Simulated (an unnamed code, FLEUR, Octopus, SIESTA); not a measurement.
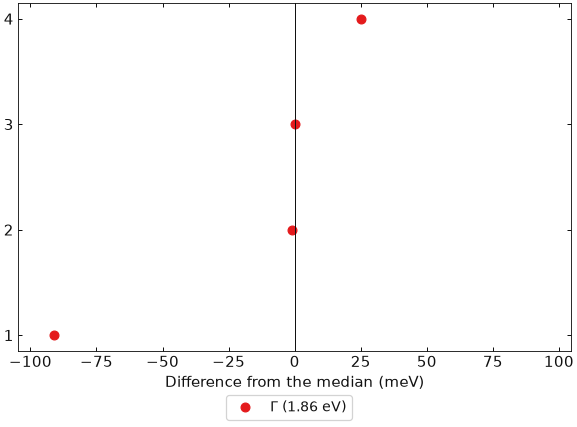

Direct gap at Γ, for cubic perovskite-type BaTiO3, space group Pm-3m, 5 atoms in the cell; cubic a = 4.006 Å. Four programs ran PBEsol (no spin polarisation, no spin-orbit coupling) on the same cell and 7×7×7 k mesh. The plot shows each result less the median of the real-space and all-electron runs, which the legend gives.

**The programs are unnamed-code LAPW, FLEUR, Octopus and SIESTA. Which number lies farthest out, and which program is it likely to be?**

Number 1, off by −91 meV at Γ; it is SIESTA (local basis). The numbers: 1 SIESTA; 2 FLEUR; 3 unnamed-code LAPW; 4 Octopus.

The real-space and all-electron programs (FLEUR, unnamed-code LAPW and Octopus) agree within 26 meV at this point. SIESTA departs by −91 meV (at Γ).

| program | kind | valence electrons | Γ (eV) |
| --- | --- | --- | --- |
| SIESTA | local basis | 40 | 1.773 |
| FLEUR | all-electron | – | 1.863 |
| unnamed-code LAPW | all-electron | – | 1.864 |
| Octopus | real-space grid | 40 | 1.889 |

Settings. PseudoDojo 0.4 standard (PBEsol files), Fermi-Dirac smearing of 0.05 eV (SIESTA 5.4.2). all-electron, Fermi-Dirac smearing of 0.05 eV (FLEUR). all-electron LAPW, Fermi-Dirac smearing of 0.05 eV (unnamed code). pseudodojo_pbesol (PseudoDojo 0.4, PBEsol), Fermi-Dirac smearing of 0.05 eV (Octopus).

LDA, GGA and most meta-GGA functionals understate gaps. BaTiO3 is cubic only at high temperature; at room temperature it is distorted. Octopus: the files of the heavy main-group elements may lack f projectors, which makes oxides come out too large. SIESTA: the basis of atomic orbitals isn't converged, which shifts gaps and empty levels.

Wall time with 5 atoms in the input: PBEsol single point in the unnamed code, 9.2 s on 4 threads. The hosts were shared with other jobs. The unnamed code was a development build.
